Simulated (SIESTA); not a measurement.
**A series of single points on Ti**

System: Ti (P6/mmm, 3 atoms in the cell).
Method: Kohn-Sham DFT of a periodic cell, PBEsol, PseudoDojo 0.4 standard, converted to PSML, no spin polarisation (SIESTA 5.4.2).

The 7 runs differ only in the geometry, by an even scaling of the cell at fixed fractional positions. The structure derives from a Materials Project entry.

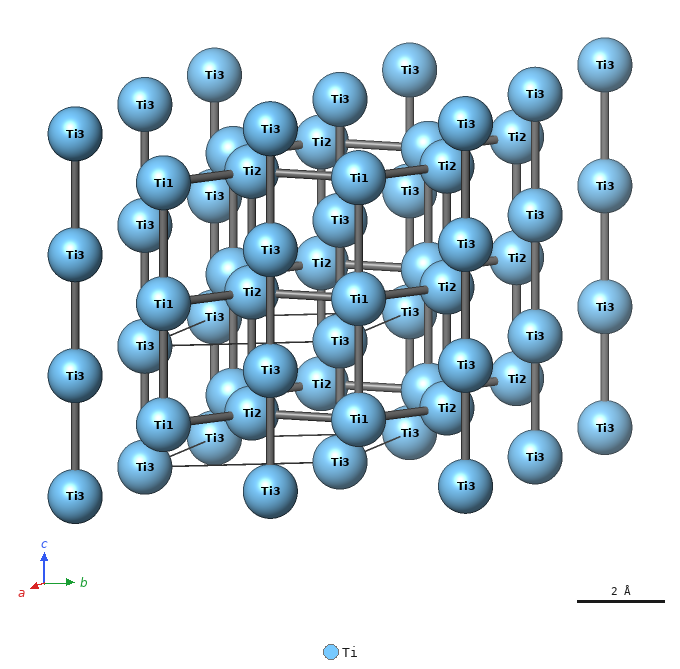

Figure 1. The structure of run 4 (ball-and-stick view of the cell of the calculation, repeated 2 × 2 × 3, seen slightly off an axis; atoms are numbered from 1 in the order of the input). An atom can appear more than once, as a periodic image.

## Input of run 4
```
SystemName                      Ti
SystemLabel                     Ti
NumberOfSpecies                 1
NumberOfAtoms                   3
%block ChemicalSpeciesLabel
  1  22 Ti
%endblock ChemicalSpeciesLabel

LatticeConstant                 1.0 Ang
%block LatticeVectors
     4.5673748306     0.0000000000     0.0000000000
    -2.2836874153     3.9554626319     0.0000000000
     0.0000000000     0.0000000000     2.8262442700
%endblock LatticeVectors
AtomicCoordinatesFormat         Fractional
%block AtomicCoordinatesAndAtomicSpecies
     0.6666666667     0.3333333333     0.5000000000  1  Ti
     0.3333333333     0.6666666667     0.5000000000  1  Ti
     0.0000000000     0.0000000000     0.0000000000  1  Ti
%endblock AtomicCoordinatesAndAtomicSpecies

%block kgrid.MonkhorstPack
    7   0   0  0.0
    0   7   0  0.0
    0   0   9  0.0
%endblock kgrid.MonkhorstPack
XC.Functional                   GGA
XC.Authors                      PBEsol
PAO.BasisSize                   DZP
PAO.EnergyShift                 0.003 Ry
Mesh.Cutoff                     800 Ry
OccupationFunction              FD
ElectronicTemperature           0.05 eV
MaxSCFIterations                120
SCF.MustConverge                false
SCF.Mixer.Method                Pulay
SCF.Mixer.Weight                0.25
SCF.Mixer.History               8
SCF.DM.Tolerance                5.0e-05
SCF.H.Tolerance                 1.0e-03 eV
WriteForces                     true
Charge.Mulliken                 end
Charge.Hirshfeld                end
Charge.Voronoi                  end
SaveRho                         true
SaveElectrostaticPotential      true
%block PAO.Basis
  Ti 5
  n=3 0 2
    3.151 0.000
  n=4 0 2
    8.703 0.000
  n=3 1 2
    3.568 0.000
  n=4 1 1
    8.703
  n=3 2 2
    6.267 0.000
%endblock PAO.Basis
```

Command:
```bash
siesta Ti.fdf > Ti.out 2>&1
```

Run 3 has the same physical settings and fractional positions; its lattice vectors (Å) are:
```
   4.536720    0.000000    0.000000
  -2.268360    3.928915    0.000000
   0.000000    0.000000    2.807276
```

## Results, with one run withheld

```csv
run,volume per atom (Å³),"free energy per atom, from the lowest run given (meV)",pressure (GPa)
1,15.999,6.26,4.41
2,16.339,0.00,1.55
3,16.679,?,?
4,17.020,4.14,−3.31
5,17.360,13.49,−5.47
6,17.701,27.23,−7.43
7,18.041,44.90,−9.18
```

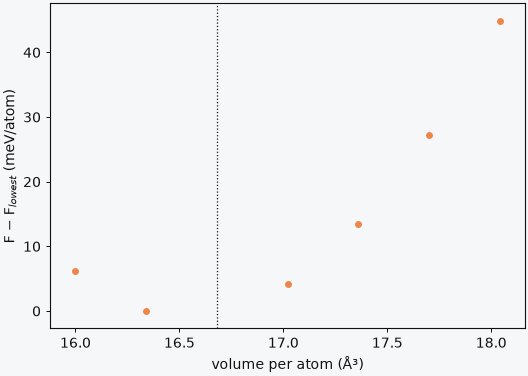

Figure 2. Free energy per atom of the runs given; the dotted line marks run 3.

Fit the runs given and predict run 3.

A cubic polynomial in V^(−2/3) (the Birch–Murnaghan form), fitted to the 6 runs given, misses them by at most 0.02 meV per atom. With x = V^(−2/3) − 0.15095 Å⁻², it reads F = 4.7839 − 3745.5 x + 6.1322e+05 x² − 1.0391e+06 x³ (meV per atom). At run 3 it gives −0.54 meV per atom, and the run itself gives −0.51. The slope of the fit gives a pressure −dF/dV of −1.00 GPa there, and the run prints −1.02 GPa. The fit has its minimum at 16.542 Å³ per atom, where V d²F/dV² gives 123 GPa. Cell shape and fractional positions are held, so this is the stiffness under even scaling; the relaxed bulk modulus wasn't computed.

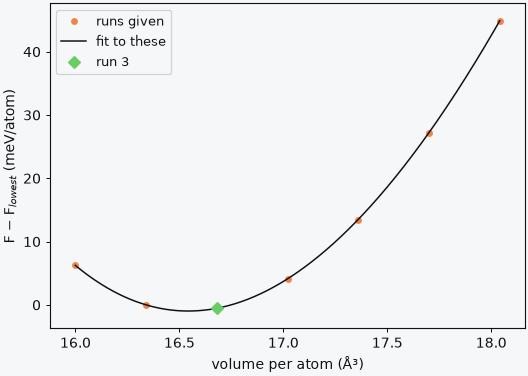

Figure 3. The fit and the withheld run.

## Some lines of the output (run 3)
```
[...]
outcell: Cell volume (Ang**3)        :     50.0380
stepf: Fermi-Dirac step function
siesta: Etot    =     -4838.753491
siesta: FreeEng =     -4838.768966
        iscf     Eharris(eV)        E_KS(eV)     FreeEng(eV)     dDmax    Ef(eV) dHmax(eV)
siesta: E_KS(eV) =            -4840.4250
siesta: E_KS - E_eggbox =     -4840.4250
siesta: Etot    =     -4840.424951
siesta: FreeEng =     -4840.446498
siesta:         Fermi =      -7.426819
siesta: Cell volume =         50.037973 Ang**3
    Orbital volume contribution        =           4.513946 eV
```

Notes: Points of doubt noted for this run: mulliken charges of long orbitals. With a small basis of atomic orbitals these values can differ much from converged plane-wave results.

Cost: 7 timed runs behind this (PBEsol single point; inputs of 3 atoms) took 2.7 to 3.3 min of wall time each (median 2.9 min), on one thread of Intel Xeon Platinum 8259CL (Skylake/Cascade Lake). The hosts were shared, so the times are rough.
